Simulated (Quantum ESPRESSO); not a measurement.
**Single-point calculation, with input and output: Ir (part 2 of 2)**

Continued. System: Ir (Fm-3m, 1 atom in the cell). Method: Kohn-Sham DFT of a periodic cell, PBE, SSSP 1.3 efficiency PBE, no spin polarisation (Quantum ESPRESSO 7.5); cutoff 748.31 eV, 12×12×12 k-mesh, fermi-dirac of 0.05 eV. The structure derives from an entry of the Crystallography Open Database.

Geometry of the input (Å; fractional positions):
```
0.0000  1.9156  1.9156
1.9156  0.0000  1.9156
1.9156  1.9156  0.0000
Ir 0.0000  0.0000  0.0000
```

The program's output, continued:
```
   -25.0108 -24.3735 -24.3521  17.2488  20.8535  21.3354  23.2679  26.0454
    27.0758  32.5648  35.7167  38.9865  44.1110

          k =-0.2357-0.3536 0.3536 (   652 PWs)   bands (ev):

   -24.9936 -24.3809 -24.3397  17.2624  20.9207  21.3316  23.0814  25.5901
    27.0472  33.1201  35.7172  39.1180  43.7227

          k =-0.1768-0.2946 0.2946 (   644 PWs)   bands (ev):

   -24.8836 -24.3704 -24.3147  17.2357  21.1619  21.5095  21.7131  24.6662
    26.1615  35.5818  35.7832  40.0345  44.5973

          k =-0.1179-0.2357 0.2357 (   645 PWs)   bands (ev):

   -24.7086 -24.3442 -24.2839  16.7942  20.5752  21.5215  21.7866  23.7043
    25.1502  35.7102  38.2088  41.5276  46.0564

          k =-0.0589-0.1768 0.1768 (   646 PWs)   bands (ev):

   -24.5146 -24.3078 -24.2553  15.7876  20.4387  21.7083  21.8394  23.2423
    24.3553  35.7118  40.2780  41.4877  45.4725

          k =-0.0000-0.1179 0.1179 (   642 PWs)   bands (ev):

   -24.3575 -24.2673 -24.2368  14.8233  20.7643  21.5211  21.5722  23.4745
    23.9980  35.7123  40.1068  42.0588  44.7009

          k = 0.2357 0.0000-0.0000 (   653 PWs)   bands (ev):

   -24.4277 -24.3016 -24.3016  15.5778  20.1150  22.1224  22.1224  22.6860
    24.3741  35.7119  41.4448  42.7143  44.6576

          k = 0.2946 0.0589-0.0589 (   655 PWs)   bands (ev):

   -24.5590 -24.3368 -24.3318  16.4555  19.7247  21.8762  22.4928  23.1232
    24.6795  35.7114  41.3163  42.7298  44.5277

          k = 0.3536 0.1179-0.1179 (   650 PWs)   bands (ev):

   -24.7239 -24.3701 -24.3675  17.3873  19.6951  21.2609  22.5099  24.4723
    25.2947  35.7102  38.8294  42.2797  44.0463

          k = 0.4125 0.1768-0.1768 (   649 PWs)   bands (ev):

   -24.8679 -24.4169 -24.3856  17.7982  20.2828  20.9824  22.2771  25.9398
    26.3045  35.5886  35.7873  40.9300  43.2636

          k =-0.2357-0.4714 0.4714 (   662 PWs)   bands (ev):

   -24.9532 -24.4605 -24.3865  17.8673  20.3028  21.7913  22.0360  26.1044
    28.3535  32.7846  35.7161  40.2002  43.1823

          k =-0.1768-0.4125 0.4125 (   656 PWs)   bands (ev):

   -24.9602 -24.4872 -24.3698  17.9387  20.3266  21.9224  22.1351  25.5698
    28.9513  32.4799  35.7160  40.0747  42.4209

          k =-0.1179-0.3536 0.3536 (   647 PWs)   bands (ev):

   -24.8903 -24.4868 -24.3399  18.0220  20.5797  21.3284  21.9942  24.5594
    27.8423  34.9732  35.7260  40.5341  42.1643

          k =-0.0589-0.2946 0.2946 (   643 PWs)   bands (ev):

   -24.7668 -24.4537 -24.3048  17.7799  20.2374  21.0816  22.2557  23.4495
    26.6042  35.7088  37.7597  41.5579  43.0840

          k = 0.0000-0.2357 0.2357 (   644 PWs)   bands (ev):

   -24.6293 -24.3883 -24.2738  16.8179  20.0993  21.5196  22.4205  22.7676
    25.3447  35.7112  39.5982  42.3997  44.7890

          k = 0.3536 0.0000 0.0000 (   649 PWs)   bands (ev):

   -24.6215 -24.3768 -24.3768  16.9992  19.2078  22.0584  23.2166  23.2166
    24.8708  35.7115  42.7638  43.1525  43.1525

          k = 0.4125 0.0589-0.0589 (   651 PWs)   bands (ev):

   -24.7357 -24.4200 -24.4116  17.6059  18.9001  21.8144  23.5618  24.4360
    25.3566  35.7107  40.2603  42.0086  42.7011

          k = 0.4714 0.1179-0.1179 (   652 PWs)   bands (ev):

   -24.8404 -24.4805 -24.4322  18.0030  19.0514  21.5087  23.4121  26.0145
    26.4978  35.7036  36.7147  41.2721  41.4478

          k =-0.1768-0.5303 0.5303 (   655 PWs)   bands (ev):

   -24.8981 -24.5524 -24.4331  18.1839  19.5128  21.4251  23.1225  26.1919
    29.0731  33.3784  35.7164  40.2630  41.4475

          k =-0.1179-0.4714 0.4714 (   664 PWs)   bands (ev):

   -24.8961 -24.6145 -24.4142  18.4560  19.8096  21.4268  22.8779  25.6489
    30.5907  32.2252  35.7145  39.1357  42.8443

          k =-0.0589-0.4125 0.4125 (   662 PWs)   bands (ev):

   -24.8519 -24.6327 -24.3802  18.8129  20.0616  20.8967  22.7445  24.6647
    29.2056  34.9021  35.7219  38.5116  42.8648

          k = 0.0000-0.3536 0.3536 (   656 PWs)   bands (ev):

   -24.8082 -24.5705 -24.3402  18.7813  20.1179  20.5227  22.6557  23.7249
    28.0398  35.7036  36.7929  39.6544  42.5903

          k = 0.4714 0.0000-0.0000 (   644 PWs)   bands (ev):

   -24.8082 -24.4513 -24.4513  17.5854  18.4213  22.9922  24.6002  24.6002
    25.4070  35.7105  40.3013  40.3013  41.7297

          k = 0.5303 0.0589-0.0589 (   656 PWs)   bands (ev):

   -24.8812 -24.4981 -24.4760  17.6450  18.2605  23.2078  24.7410  26.0025
    26.3195  35.7067  37.5468  39.2492  40.2620

          k =-0.1179-0.5893 0.5893 (   660 PWs)   bands (ev):

   -24.9080 -24.5758 -24.4794  17.8222  18.5340  22.7717  24.4307  26.2959
    29.0510  34.2758  35.7177  38.9590  39.3183

          k =-0.0589-0.5303 0.5303 (   660 PWs)   bands (ev):

   -24.8702 -24.6750 -24.4605  18.1428  19.1379  22.1025  24.0242  25.8523
    31.7408  32.1340  35.7120  37.5160  40.6793

          k =-0.0000-0.4714 0.4714 (   658 PWs)   bands (ev):

   -24.7750 -24.7709 -24.4241  18.6203  19.7819  21.2320  23.4907  25.1222
    30.2051  35.1714  35.6977  36.1905  42.9019

          k = 0.5893 0.0000-0.0000 (   660 PWs)   bands (ev):

   -24.9407 -24.5056 -24.5056  17.3264  17.9025  25.3535  25.8293  25.9645
    25.9645  35.7037  37.7699  37.7699  37.9152

          k =-0.0589-0.6482 0.6482 (   658 PWs)   bands (ev):

   -24.9623 -24.5436 -24.5130  17.3526  17.9156  24.7513  25.5882  26.4385
    28.2689  35.1867  35.7343  37.4773  37.5444

          k = 0.0000-0.5893 0.5893 (   656 PWs)   bands (ev):

   -24.9284 -24.6144 -24.4966  17.6679  18.3550  23.4881  25.0234  26.2031
    30.7359  33.1158  35.7125  37.1349  38.6257

          k =-0.7071 0.0000 0.0000 (   652 PWs)   bands (ev):

   -24.9880 -24.5254 -24.5254  17.1521  17.7225  25.9912  26.6097  26.6097
    26.8727  35.6151  35.9416  36.7075  36.7075

          k = 0.2357 0.1179 0.0000 (   652 PWs)   bands (ev):

   -24.5011 -24.3250 -24.2750  15.9082  20.1603  21.8052  22.1323  22.9837
    24.4870  35.7117  41.0636  41.7812  44.7248

          k = 0.2946 0.1768-0.0589 (   647 PWs)   bands (ev):

   -24.6596 -24.3781 -24.2994  16.9625  19.9775  21.4210  22.3397  23.3941
    25.2878  35.7110  39.3710  42.3720  44.7487

          k = 0.3536 0.2357-0.1179 (   641 PWs)   bands (ev):

   -24.8214 -24.4171 -24.3312  17.6396  20.5508  20.9279  22.1139  24.4711
    26.4112  35.7048  36.7668  41.0908  43.4964

          k =-0.2946-0.4125 0.5303 (   652 PWs)   bands (ev):

   -24.9397 -24.4397 -24.3591  17.7396  20.5582  21.6899  21.9598  25.4894
    27.6739  33.8217  35.7183  40.1319  42.7888

          k =-0.2357-0.3536 0.4714 (   658 PWs)   bands (ev):

   -24.9828 -24.4467 -24.3704  17.7215  20.4293  21.7529  22.4477  25.8524
    28.6301  32.1534  35.7159  39.8273  42.8471

          k = 0.3536 0.1179 0.0000 (   652 PWs)   bands (ev):

   -24.6673 -24.4030 -24.3514  17.2956  19.3630  21.4538  23.2117  23.4511
    25.3115  35.7110  40.5026  42.6654  43.8162

          k = 0.4125 0.1768-0.0589 (   652 PWs)   bands (ev):

   -24.7872 -24.4639 -24.3801  18.0650  19.3934  20.9351  23.1763  24.5589
    26.5054  35.7086  37.9382  41.5437  42.2487

          k =-0.2357-0.4714 0.5893 (   652 PWs)   bands (ev):

   -24.8807 -24.5142 -24.4056  18.3047  19.8771  20.8180  22.8814  25.6068
    28.1283  34.6978  35.7219  41.0141  41.2404

          k =-0.1768-0.4125 0.5303 (   657 PWs)   bands (ev):

   -24.9218 -24.5526 -24.4110  18.4121  19.8605  21.4001  22.6049  25.7988
    30.1524  32.0775  35.7153  40.3907  41.3949

          k =-0.1179-0.3536 0.4714 (   658 PWs)   bands (ev):

   -24.9029 -24.5676 -24.3931  18.5602  19.9283  21.2514  22.5613  25.3027
    29.4404  33.3680  35.7163  39.8873  41.7192

          k =-0.0589-0.2946 0.4125 (   655 PWs)   bands (ev):

   -24.8367 -24.5437 -24.3603  18.6233  20.2640  20.2950  22.7664  24.3319
    28.0282  35.6895  36.1195  40.1440  42.0649

          k = 0.0000-0.2357 0.3536 (   644 PWs)   bands (ev):

   -24.7489 -24.4741 -24.3249  18.0374  19.7478  20.8618  22.9979  23.2916
    26.6380  35.7096  38.3778  41.4832  42.9146

          k = 0.4714 0.1179-0.0000 (   656 PWs)   bands (ev):

   -24.8181 -24.4804 -24.4370  17.9258  18.6508  21.8850  24.5758  24.5938
    26.4102  35.7089  38.5994  40.0441  41.7033

          k =-0.1768-0.5303 0.6482 (   659 PWs)   bands (ev):

   -24.8726 -24.5490 -24.4602  18.1771  18.8311  21.6541  24.1993  25.7206
    28.2498  35.5696  35.7795  39.1651  40.5785

          k =-0.1179-0.4714 0.5893 (   658 PWs)   bands (ev):

   -24.8763 -24.6297 -24.4618  18.4064  19.3099  21.4126  23.7032  25.9598
    30.7900  32.7658  35.7147  38.7494  40.2283

          k =-0.0589-0.4125 0.5303 (   661 PWs)   bands (ev):

   -24.8338 -24.6975 -24.4389  18.8146  19.6759  21.0086  23.3154  25.4770
    30.6581  33.7309  35.7134  37.4817  41.4816

          k =-0.0000-0.3536 0.4714 (   660 PWs)   bands (ev):

   -24.8210 -24.6657 -24.4006  19.2865  19.8554  20.2581  23.1899  24.7064
    29.3301  35.6743  35.9566  37.3697  42.3277

          k =-0.1179-0.5893 0.7071 (   656 PWs)   bands (ev):

   -24.9215 -24.5366 -24.5027  17.6524  18.1747  23.3597  25.3562  25.9623
    28.0873  35.6766  36.0741  37.5735  39.1653

          k =-0.0589-0.5303 0.6482 (   657 PWs)   bands (ev):

   -24.9104 -24.6077 -24.5065  17.8966  18.5052  22.7869  24.7280  26.3275
    30.4998  33.7750  35.7159  37.1081  38.7269

          k =-0.0000-0.4714 0.5893 (   661 PWs)   bands (ev):

   -24.8471 -24.7003 -24.4813  18.3086  19.1659  21.8543  23.9919  25.9913
    31.8653  33.0443  35.7067  36.4969  39.8796

          k =-0.7071 0.1179-0.0000 (   650 PWs)   bands (ev):

   -24.9578 -24.5571 -24.5274  17.4682  18.0085  24.2429  25.4227  26.6112
    29.3957  34.5919  35.7268  36.5257  37.8011

          k =-0.2357-0.4714 0.7071 (   656 PWs)   bands (ev):

   -24.8312 -24.5592 -24.4105  18.8286  19.3047  20.4615  23.8588  24.5985
    28.1229  35.7019  36.6865  39.0961  41.6625

          k =-0.1768-0.4125 0.6482 (   659 PWs)   bands (ev):

   -24.8518 -24.6302 -24.4429  19.0655  19.5697  20.4076  23.4999  25.4390
    29.8083  34.5151  35.7189  38.2809  40.8577

          k =-0.1179-0.3536 0.5893 (   660 PWs)   bands (ev):

   -24.8566 -24.6568 -24.4568  19.2729  19.2989  20.7971  23.2035  25.7570
    31.8599  32.0528  35.7142  38.6514  40.1668

          k =-0.1179-0.4714 0.7071 (   660 PWs)   bands (ev):

   -24.8678 -24.6210 -24.4947  18.4874  18.9730  21.3704  24.2685  25.9559
    30.1250  35.0442  35.7311  36.8019  39.6291

          k =-0.0589-0.4125 0.6482 (   662 PWs)   bands (ev):

   -24.8230 -24.7001 -24.5073  18.7379  19.4960  20.9410  23.5868  26.2811
    32.2025  33.4077  35.7089  36.3320  39.0953

          k = 0.0000-0.3536 0.5893 (   663 PWs)   bands (ev):

   -24.7897 -24.7348 -24.4846  19.0545  19.9392  20.2400  23.4219  25.9537
    31.2281  35.2303  35.4450  35.7460  39.9029

          k =-0.7071 0.2357 0.0000 (   654 PWs)   bands (ev):

   -24.8748 -24.6434 -24.5313  18.2610  18.8528  22.0377  24.1078  26.6139
    32.0006  33.6817  35.7212  35.7972  38.4053

          k =-0.7071 0.3536 0.0000 (   648 PWs)   bands (ev):

   -24.7598 -24.7598 -24.5333  18.8106  20.2156  20.2156  23.2963  26.6154
    33.4200  34.2543  34.2543  35.7208  38.5167

     the Fermi energy is    25.1481 ev

!    total energy              =    -181.78164694 Ry
     estimated scf accuracy    <          2.5E-11 Ry
     smearing contrib. (-TS)   =      -0.00034125 Ry
     internal energy E=F+TS    =    -181.78130569 Ry

     The total energy is F=E-TS. E is the sum of the following terms:
     one-electron contribution =      -6.31722734 Ry
     hartree contribution      =      17.47030899 Ry
     xc contribution           =     -50.44743337 Ry
     ewald contribution        =    -142.48695398 Ry

     convergence has been achieved in   8 iterations

     negative rho (up, down):  3.172E-01 0.000E+00

     Forces acting on atoms (cartesian axes, Ry/au):

     atom    1 type  1   force =     0.00000000    0.00000000    0.00000000

     Total force =     0.000000     Total SCF correction =     0.000000

     Computing stress (Cartesian axis) and pressure

     negative rho (up, down):  3.172E-01 0.000E+00
          total   stress  (Ry/bohr**3)                   (kbar)     P=      103.16
   0.00070127   0.00000000   0.00000000          103.16        0.00        0.00
   0.00000000   0.00070127  -0.00000000            0.00      103.16       -0.00
   0.00000000   0.00000000   0.00070127            0.00        0.00      103.16

=------------------------------------------------------------------------------=
   JOB DONE.
=------------------------------------------------------------------------------=
```

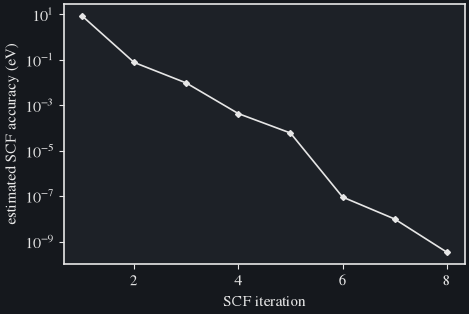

*Convergence of the self-consistent field: estimated SCF accuracy against the iteration.*

The field takes 8 iterations in all.

Key numbers:

| quantity | value |
| --- | --- |
| outcome | converged |
| space group (tolerance 0.01 Å) | Fm-3m (225) |
| electrons treated | 15 |
| free energy | −2473.2653 eV |
| Fermi energy | 25.148 eV |
| gap on the k-point mesh | none (metallic) |
| pressure | 10.32 GPa |
| largest force (length of the vector) | under 0.001 eV/Å |
| hardware | 1 thread of Arm Neoverse V2, 240 GiB of memory available, shared host |
| wall time | 8.8 s |
| peak memory | 0.1 GiB |

Notes on the run: negative rho. Spin–orbit coupling is left out, which matters for Ir. The cell is under a pressure of 10.3 GPa at this level, so it is not at its volume of zero pressure.
